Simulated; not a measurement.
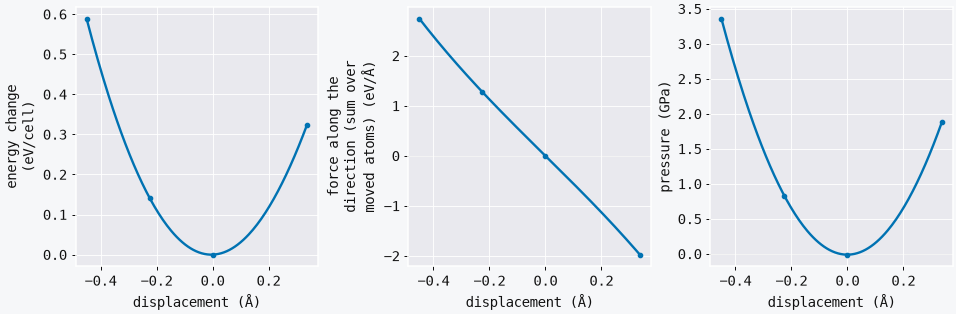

Caption: Energy change, force along the direction (sum over moved atoms) and pressure against displacement for ScAl₃, space group I4/mmm (No. 139).

The energy rises on both sides of the starting structure, which is therefore the lowest of these points. The energy change is 0.5885 eV/cell at displacement −0.4500 Å and 0.3239 eV/cell at 0.3375 Å; the lowest computed point is at displacement 0.0000 Å (0.0000 eV/cell), and no other minimum shows. The force along the direction (sum over moved atoms) falls from 2.74 eV/Å at displacement −0.4500 Å to −1.98 eV/Å at 0.3375 Å, and changes sign near 0.00 Å. The pressure goes from 3.357 GPa at displacement −0.4500 Å to 1.880 GPa at 0.3375 Å, not monotonically, with a low of −0.011 GPa at 0.0000 Å.

How it was computed, with an electronic-structure code: one atom of a crystal moved along a line, all else fixed, by plane-wave density functional theory with PAW datasets, free energies less that of the undisturbed cell, pressure positive in compression; scalar-relativistic. Level: PBEsol, no spin polarisation.

- wave cutoff: 420 eV
- k mesh: 16×16×16
- occupations: Gaussian
- smearing width: 0.15 eV
- k shift: (0, 0, 0) (mesh steps)
- start: relaxed
- moved atom: 2
- direction: (0, 0, 1) (Cartesian unit vector)

Structure:
```
CELL_PARAMETERS angstrom
-1.99574 1.99574 4.36982
1.99574 -1.99574 4.36982
1.99574 1.99574 -4.36982
ATOMIC_POSITIONS crystal
Sc 0.00000 0.00000 0.00000
Al 0.75000 0.25000 0.50000
Al 0.25000 0.75000 0.50000
Al 0.50000 0.50000 0.00000
```

Cost: 4 of the runs behind this (PBEsol single point; inputs of 4 atoms) took 20 to 65 s of wall time each, on one thread of Intel Xeon Platinum 8259CL (Skylake/Cascade Lake). Launch command: `dft run input.yaml --threads 1 --pin off --max-ram 2560MiB --backend cpu --events-out ev --progress --plain --runs-dir out`. The hosts were shared, and the program was a development build.
